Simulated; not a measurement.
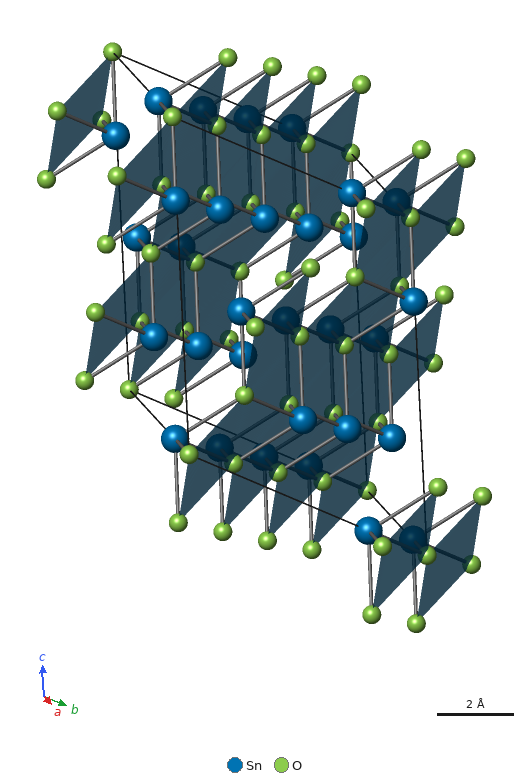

The structure as given in the input (polyhedral view of the cell of the calculation, seen slightly off an axis; polyhedra are completed across the faces of the cell).

# SnO: single-point calculation (part 1 of 2)

- system: SnO (P4/nmm, 32 atoms in the cell)
- method: DFT PBE+D3(BJ), scalar-relativistic, plane waves, PAW, no spin polarisation

The structure derives from an entry of the Crystallography Open Database.

Log
```
Engine: dft, x86_64-unknown-linux-gnu
Pseudopotentials: kind: paw
Pseudopotential: Sn, paw, valence charge 14, recommended cutoff 420 eV (normal), Sn.paw
Pseudopotential: O, paw, valence charge 6, recommended cutoff 420 eV (normal), O.paw
Functional definition: PBE
  parameter kappa = 0.804
  parameter beta = 0.06672455060314922
  exchange = pbe_x(kappa = kappa, mu = beta*pi^2/3)
  correlation = pbe_c(beta = beta)
Crystal: 32 atoms, lattice volume = 560.441 Å³
Basis set: ecut = 420 eV, 10955 PW (Γ), exchange–correlation on 128×128×128 points (8 copies of the dense FFT grid, shifted against one another)
Bands: 192, of which v1, the nominal top of the filled ones, is band 160 counted from 1 (159 counted from 0)
Symmetry: 128 space group operations
Space group: P4/nmm (ITA 129), of the structure as read, at distance tolerance 8.2e-5 Å
k-points: 11 of 64
Non-local potential: Sn, projectors of the file, l = 0: 2, l = 1: 2, l = 2: 2, l = 3: 2
Non-local potential: O, projectors of the file, l = 0: 2, l = 1: 2, l = 2: 1
PAW form: soft (Blöchl's): semilocal exchange-correlation on the pseudo side does not see the compensation charge
PAW one-centre angular grid: Sn, 590 points (default); XC on 64 Gauss nodes
PAW one-centre angular grid: O, 110 points (default); XC on 64 Gauss nodes
Initial density: superposition of atomic densities (neutral atoms: chi_scale 0, normalization atom), corrected by the library's trained network
Initial wavefunctions: pseudopotential atomic-orbital guess
Functional: x = pbe(κ = 0.804, μ = 0.2195149727645171), c = pbe(β = 0.06672455060314922)
SCF iter   1: F=—  HF=-105474.466420 eV  |F-HF|=—  |Δ(HF+E_count)|=         —  Δρ=1.54e-3  dr2=6.17e-3  ethr=1.77e-3  ⟨swp⟩=6.3  Hψ=8354  notcnv=0  defer=28
preconditioner: auto → Resta (q_TF=auto, 2.485 Å⁻¹)  ε∞=3.4  [insulator: Δε(μ)=0.172 eV  Ē_g=18.023 eV  σ=0.100 eV  W_gap=0.78  n_scr=158 (ndim 8)  ℏωp=28.1 eV  f_vac=0.014  D(μ)=0.77/eV (n_scr^D=0)  ε∞_Penn≈3.4]
SCF iter   2: F=—  HF=-105474.473729 eV  |F-HF|=—  |Δ(HF+E_count)|=   7.31e-3  Δρ=8.59e-4  dr2=2.67e-3  ethr=1.93e-6  ⟨swp⟩=2.1  Hψ=4176  notcnv=0  defer=37
SCF iter   3: F=—  HF=-105474.476869 eV  |F-HF|=—  |Δ(HF+E_count)|=   3.14e-3  Δρ=6.71e-4  dr2=2.07e-3  ethr=8.35e-7  ⟨swp⟩=2.2  Hψ=2955  notcnv=0  defer=37
SCF iter   4: F=—  HF=-105474.476560 eV  |F-HF|=—  |Δ(HF+E_count)|=   3.09e-4  Δρ=9.23e-5  dr2=4.77e-5  ethr=6.48e-7  ⟨swp⟩=2.0  Hψ=2686  notcnv=0  defer=37
SCF iter   5: F=—  HF=-105474.476887 eV  |F-HF|=—  |Δ(HF+E_count)|=   3.27e-4  Δρ=3.78e-5  dr2=8.02e-6  ethr=1.49e-8  ⟨swp⟩=2.0  Hψ=2559  notcnv=0  defer=37
SCF iter   6: F=—  HF=-105474.476895 eV  |F-HF|=—  |Δ(HF+E_count)|=   8.35e-6  Δρ=9.09e-6  dr2=4.69e-7  ethr=2.51e-9  ⟨swp⟩=2.0  Hψ=2535  notcnv=0  defer=37
SCF iter   7: F=-105474.476896 eV  HF=-105474.476896 eV  |F-HF|=3.76e-8  |Δ(HF+E_count)|=   2.61e-7  Δρ=2.52e-6  dr2=3.23e-8  ethr=3.13e-11  ⟨swp⟩=15.2  Hψ=15658  notcnv=0
SCF 1 converged in 7 iterations: F = -105474.476896 eV  dr2 = 3.23e-8
  greatest PAW one-centre occupation: 0.993 electrons in one spin orbital (limit 2), on the Sn atom at site 15 (counted from 0), in its partial waves of l = 2
SCF converged after 7 iterations
Free energy (F): -105474.476896 eV
Harris-Foulkes:  -105474.476896 eV  (|F-HF|=3.76e-8)
Internal energy: -105474.472947 eV  (E = F + TS)
E sigma→0 (E₀):  -105474.474921 eV
Entropy (-TS):   -0.003948 eV (-0.123 meV/atom)
Fermi energy:    10.004622 eV
--- Per-component energies (eV) ---
  E_band       = -1467.983171
  E_kinetic    = 5787.698648
  E_local      = -20878.866375  (includes V_loc(G=0)·N_el)
  E_nonlocal   = 256.378136
  E_hartree    = 11332.935814
  E_xc         = -7303.085264
  E_vxc        = -3044.240075  (∫ρ·V_xc dr)
  E_paw        = -68711.240903  (= ΣΔE_a)
  E_vpaw       = -6254.877581  (= ΣTr[D̂ρ^β])
  E_aug_tail   = 0.038281  (compensation charges beyond the density's cutoff)
  E_ewald      = -25950.812939
  E_disp       = -7.518347  (pairwise vdW)
  E_smearing   = -0.003948  (= −TS)
  E_closure    = -0.000000  (closes the sum)
  Σ components = -105474.476896   (vs F -105474.476896, Δ=0.00e0)
--- Forces (eV/Å), atoms counted from 1 ---
  atom   1  Sn     0.00000000     0.00000000    -0.00767782
  atom   2  Sn    -0.00000000    -0.00000000    -0.00767782
  atom   3  Sn     0.00000000     0.00000000    -0.00767782
  atom   4  Sn    -0.00000000     0.00000000    -0.00767782
  atom   5  Sn     0.00000000    -0.00000000    -0.00767782
  atom   6  Sn     0.00000000     0.00000000    -0.00767782
  atom   7  Sn     0.00000000     0.00000000    -0.00767782
  atom   8  Sn     0.00000000     0.00000000    -0.00767782
  atom   9  Sn    -0.00000000     0.00000000     0.00767782
  atom  10  Sn     0.00000000     0.00000000     0.00767782
  atom  11  Sn    -0.00000000    -0.00000000     0.00767782
  atom  12  Sn    -0.00000000     0.00000000     0.00767782
  atom  13  Sn     0.00000000     0.00000000     0.00767782
  atom  14  Sn     0.00000000    -0.00000000     0.00767782
  atom  15  Sn     0.00000000     0.00000000     0.00767782
  atom  16  Sn    -0.00000000    -0.00000000     0.00767782
  atom  17  O      0.00000000    -0.00000000    -0.00000000
  atom  18  O     -0.00000000     0.00000000    -0.00000000
  atom  19  O     -0.00000000     0.00000000    -0.00000000
  atom  20  O     -0.00000000    -0.00000000     0.00000000
  atom  21  O      0.00000000     0.00000000     0.00000000
  atom  22  O     -0.00000000    -0.00000000    -0.00000000
  atom  23  O     -0.00000000    -0.00000000     0.00000000
  atom  24  O      0.00000000     0.00000000    -0.00000000
  atom  25  O      0.00000000     0.00000000    -0.00000000
  atom  26  O     -0.00000000     0.00000000    -0.00000000
  atom  27  O      0.00000000    -0.00000000     0.00000000
  atom  28  O      0.00000000     0.00000000    -0.00000000
  atom  29  O     -0.00000000    -0.00000000     0.00000000
  atom  30  O     -0.00000000     0.00000000     0.00000000
  atom  31  O     -0.00000000     0.00000000    -0.00000000
  atom  32  O     -0.00000000    -0.00000000     0.00000000
  max |Σ_I F_I| component: 9.16e-18 eV/Å
--- Stress (GPa, compression-positive) ---
        0.040573      -0.000000       0.000000
       -0.000000       0.040573       0.000000
        0.000000       0.000000      -0.013557
  P = ⅓ Tr σ = 0.0225 GPa (0.225 kbar)
--- Band table (eV; the first three rows and the last of 11) ---
  k-point 0: bands = ["-12.0066", "-11.9723", "-11.9723", "-11.9431", "-11.9418", "-11.9418", "-11.9402", "-11.9402", "-11.8924", "-11.8924", "-11.8558", "-11.8558", "-11.7990", "-11.7348", "-11.7348", "-11.6242", "-11.6155", "-11.6145", "-11.6145", "-11.6120", "-11.6085", "-11.6085", "-11.6075", "-11.6075", "-11.6045", "-11.6004", "-11.6004", "-11.5996", "-11.5996", "-11.5991", "-11.5991", "-11.5950", "-11.5868", "-11.5868", "-11.5854", "-11.5844", "-11.5819", "-11.5819", "-11.5815", "-11.5772",
      "-11.5772", "-11.5755", "-11.5755", "-11.5737", "-11.5737", "-11.5706", "-11.5706", "-11.5666", "-11.5592", "-11.5469", "-11.5367", "-11.5356", "-11.5356", "-11.5279", "-11.5277", "-11.5277", "-11.5275", "-11.5275", "-11.5274", "-11.5274", "-11.5233", "-11.5233", "-11.5211", "-11.5185", "-11.5185", "-11.5096", "-11.5096", "-11.5088", "-11.5088", "-11.5068", "-11.5068", "-11.5034", "-11.5023", "-11.5020", "-11.5020", "-11.5003", "-11.4978", "-11.4978", "-11.4921", "-11.4921",
      "-9.9424", "-9.4962", "-9.4962", "-9.1738", "-8.9046", "-8.9046", "-8.6504", "-8.6504", "-8.4862", "-8.4862", "-8.2261", "-8.2261", "-8.2222", "-7.8884", "-7.8884", "-7.6345", "1.2228", "1.2228", "1.3369", "1.3369", "1.4840", "1.4840", "1.9617", "2.1946", "2.2615", "2.2615", "2.3275", "2.3275", "2.9820", "3.4117", "3.4117", "3.5833", "3.6287", "3.6287", "3.9527", "4.0612", "4.0612", "4.1399", "4.5231", "4.6892",
      "4.7609", "4.7609", "4.8221", "4.8221", "4.8457", "4.8457", "4.8581", "4.8581", "5.5472", "5.6573", "5.6573", "5.7969", "5.7969", "5.8311", "6.1503", "6.1503", "6.3396", "6.7295", "6.7364", "6.7570", "6.8658", "6.8658", "7.1244", "7.1244", "7.2404", "7.2404", "7.4622", "7.4622", "7.4673", "7.4673", "7.6164", "7.6164", "7.7563", "7.7563", "8.0348", "8.0348", "8.3789", "8.6884", "8.6884", "9.7960",
      "10.6969", "10.6969", "11.5603", "11.5603", "12.0889", "12.0889", "12.3356", "12.4765", "12.4765", "12.7038", "12.7993", "12.7993", "12.9294", "12.9294", "13.0915", "13.1426", "13.1426", "13.5163", "13.6893", "13.6893", "14.0995", "14.6845", "14.6845", "14.8108", "14.8108", "14.9876", "14.9876", "14.9947", "15.1143", "15.3075", "15.7510", "15.9798"]
  k-point 1: bands = ["-11.9822", "-11.9822", "-11.9768", "-11.9768", "-11.9153", "-11.9153", "-11.9153", "-11.9153", "-11.9088", "-11.9088", "-11.9088", "-11.9088", "-11.7179", "-11.7179", "-11.6931", "-11.6931", "-11.6146", "-11.6146", "-11.6110", "-11.6110", "-11.6055", "-11.6055", "-11.6055", "-11.6055", "-11.6049", "-11.6049", "-11.5963", "-11.5963", "-11.5963", "-11.5963", "-11.5945", "-11.5945", "-11.5913", "-11.5913", "-11.5869", "-11.5869", "-11.5845", "-11.5845", "-11.5835", "-11.5835",
      "-11.5835", "-11.5835", "-11.5821", "-11.5821", "-11.5726", "-11.5726", "-11.5726", "-11.5726", "-11.5485", "-11.5485", "-11.5462", "-11.5462", "-11.5344", "-11.5344", "-11.5330", "-11.5330", "-11.5245", "-11.5245", "-11.5245", "-11.5245", "-11.5115", "-11.5115", "-11.5107", "-11.5107", "-11.5107", "-11.5107", "-11.5102", "-11.5102", "-11.5096", "-11.5096", "-11.5017", "-11.5017", "-11.5017", "-11.5017", "-11.5007", "-11.5007", "-11.4992", "-11.4992", "-11.4992", "-11.4992",
      "-9.6184", "-9.6184", "-9.5880", "-9.5880", "-8.5696", "-8.5696", "-8.5696", "-8.5696", "-8.5406", "-8.5406", "-8.5406", "-8.5406", "-7.8589", "-7.8589", "-7.8527", "-7.8527", "1.3055", "1.3055", "1.7028", "1.7028", "1.7028", "1.7028", "1.7710", "1.7710", "1.7710", "1.7710", "2.0331", "2.0331", "3.3419", "3.3419", "3.7731", "3.7731", "4.2037", "4.2037", "4.2037", "4.2037", "4.2420", "4.2420", "4.2973", "4.2973",
      "4.3189", "4.3189", "4.4521", "4.4521", "4.7445", "4.7445", "4.7445", "4.7445", "5.9604", "5.9604", "5.9843", "5.9843", "6.3594", "6.3594", "6.3620", "6.3620", "6.5541", "6.5541", "6.5541", "6.5541", "6.5638", "6.5638", "6.7153", "6.7153", "6.7153", "6.7153", "7.4690", "7.4690", "7.6040", "7.6040", "7.6040", "7.6040", "7.7946", "7.7946", "7.7946", "7.7946", "8.8098", "8.8098", "9.3506", "9.3506",
      "11.4755", "11.4755", "11.8042", "11.8042", "11.8042", "11.8042", "12.3826", "12.3826", "12.3826", "12.3826", "12.5070", "12.5070", "12.8922", "12.8922", "13.2619", "13.2619", "13.5229", "13.5229", "14.0351", "14.0351", "14.0351", "14.0351", "14.4527", "14.4527", "14.7067", "14.7067", "14.7067", "14.7067", "15.0632", "15.0632", "15.7170", "15.7170"]
```

Cost: a run of the PBE+D3(BJ) single point behind this (32 atoms in its input) took 11 s of wall time on 8 threads of Intel Xeon Platinum 8375C (Ice Lake), with a peak memory of 4.3 GiB. Launch command: `dft run input.yaml --threads 8 --pin off --max-ram 22528MiB --backend cpu --events-out ev --progress --plain --runs-dir out`. The host was shared with other jobs. The program was a development build.
